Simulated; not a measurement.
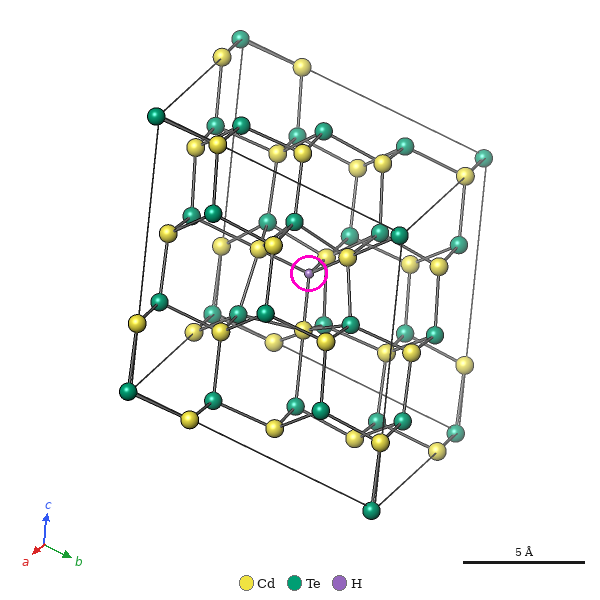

This ball-and-stick model is shown slightly off an axis. The wireframe shows the supercell. The host is CdTe, in a cell of 32 sites, and the cell carries a charge of -1. A ring marks the defect's site.

**Name the defect and give its surroundings.**

An interstitial hydrogen atom. It is bonded to four Cd in a tetrahedral arrangement at about 2.4 Å.

The atoms were relaxed in the host's cell with DFT PBE, scalar-relativistic, plane waves, PAW.

Timing: the PBE relaxation behind this took 98 s of wall time on 4 threads of Intel Xeon 6975P-C (Granite Rapids). Shared machine; development build.
